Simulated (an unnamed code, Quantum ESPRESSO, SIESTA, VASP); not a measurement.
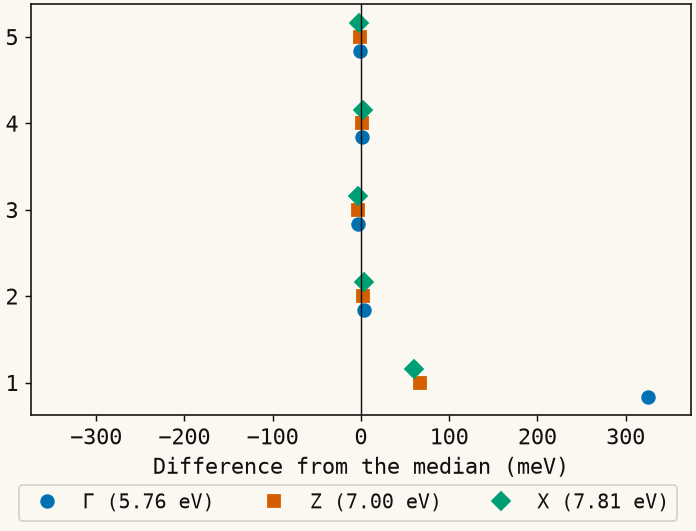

Lowest conduction level at each named k point, counted from the valence-band top at Γ, for SiO₂, space group P4_12_12, 12 atoms in the cell; a = 4.982 Å, c = 6.963 Å (tetragonal axes). Five runs by four programs used PBE (no spin polarisation, no spin-orbit coupling) on the same cell and 6×6×4 k mesh. The plot shows each result less the median of the plane-wave and all-electron runs, which the legend gives. The cell is at 6 GPa in the unnamed code.

### The programs are the unnamed code, unnamed-code LAPW, Quantum ESPRESSO, SIESTA and VASP. Which number lies farthest out, and which program is it likely to be?

Number 1, off by +325 meV at Γ; it is SIESTA (local basis). The numbers: 1 SIESTA; 2 unnamed-code LAPW; 3 the unnamed code; 4 Quantum ESPRESSO; 5 VASP.

The plane-wave and all-electron programs (unnamed code, unnamed-code LAPW, VASP and Quantum ESPRESSO) agree within 7 meV at these points. SIESTA departs by up to +325 meV (at Γ).

```
         program          kind  valence electrons  Γ (eV)  Z (eV)  X (eV)
          SIESTA   local basis                 64   6.089   7.065   7.866
    unnamed LAPW  all-electron                  –   5.767   7.001   7.810
         unnamed   plane waves                 64   5.761   6.995   7.803
Quantum ESPRESSO   plane waves                 64   5.765   7.000   7.808
            VASP   plane waves                 64   5.763   6.997   7.804
```

Settings. PseudoDojo 0.4 standard (PBE files), DZP (energy shift 0.003 Ry) basis, Fermi-Dirac smearing of 0.05 eV (SIESTA). all-electron LAPW, Fermi-Dirac smearing of 0.05 eV (unnamed code). Unnamed-code PAW, 420 eV cutoff, Fermi-Dirac smearing of 0.05 eV (unnamed code). SSSP 1.3 efficiency PBE, 748 eV cutoff, Fermi-Dirac smearing of 0.05 eV (Quantum ESPRESSO). VASP PAW PBE potentials, release 64 (Si, O), 520 eV cutoff, Fermi-Dirac smearing of 0.05 eV (VASP 6.6.1).

The cell was measured hot, at 340 K. LDA, GGA and most meta-GGA functionals understate gaps. The usual form of SiO2 is α-quartz. SIESTA: the basis of atomic orbitals isn't converged, which shifts gaps and empty levels.

Wall time of the runs with 12 atoms in the input: PBE single point in the unnamed code (2 runs), 5.7 to 43 s each on 4 to 8 threads. The times give a sense of scale. The hosts were shared, and the unnamed code was a development build. The version of Quantum ESPRESSO was 7.5.
